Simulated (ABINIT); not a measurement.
Run report: SnO₂, geometry relaxation (part 4 of 4)

The same run, continued: SnO₂ (6 atoms in the cell); Kohn-Sham DFT of a periodic cell, LDA, JTH PAW LDA v2.0, no spin polarisation (ABINIT 10.8.3); cutoff 625.86 eV, 5×5×7 k-mesh, fermi-dirac of 0.05 eV. The structure derives from an entry of the Crystallography Open Database.

Geometry of the input (Å; fractional positions):
```
4.7380  0.0000  0.0000
0.0000  4.7380  0.0000
0.0000  0.0000  3.1865
Sn 0.5000  0.5000  0.5000
Sn 0.0000  0.0000  0.0000
O  0.8071  0.1929  0.5000
O  0.6929  0.6929  0.0000
O  0.1929  0.8071  0.5000
O  0.3071  0.3071  0.0000
```

Trajectory as extended XYZ, continued:
```
6
Lattice="4.7171 0.0000 0.0000 0.0000 4.7171 0.0000 0.0000 0.0000 3.1879" Properties=species:S:1:pos:R:3:forces:R:3 step=4 energy=-5561.94447
Sn    2.3586    2.3586    1.5939    0.0000   0.0000   0.0000
Sn    0.0000    0.0000    0.0000    0.0000   0.0000   0.0000
O     3.8024    0.9147    1.5939   -0.0012   0.0012   0.0000
O     3.2733    3.2733    0.0000    0.0012   0.0012   0.0000
O     0.9147    3.8024    1.5939    0.0012  -0.0012   0.0000
O     1.4438    1.4438    0.0000   -0.0012  -0.0012   0.0000
```

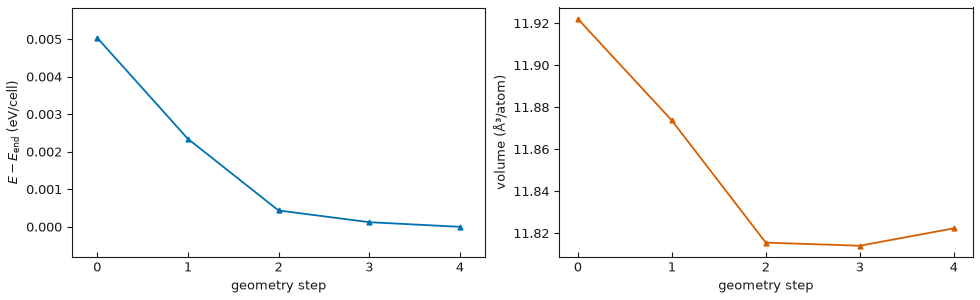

Fig. 1: Progress of the relaxation, step by step (steps are counted from 0). After 4 geometry steps the energy has fallen by 5.0 meV per cell of the calculation. The largest force component goes from 0.099 to 0.0012 eV/Å. The largest moves relative to the cell, 0.007 Å, are those of O3, O4, O5 and O6. Sn stays in place. The volume changes by −0.8 %, with a = b 4.738 → 4.717 Å (−0.4 %), c 3.187 → 3.188 Å (0.0 %). Distances before and after: Sn1–O3 2.058 → 2.042 Å. The space group stays P4_2/mnm (No. 136). (Atoms are counted from 1 in the order of the input.)

The command was `abinit run.abi > log 2>&1`.
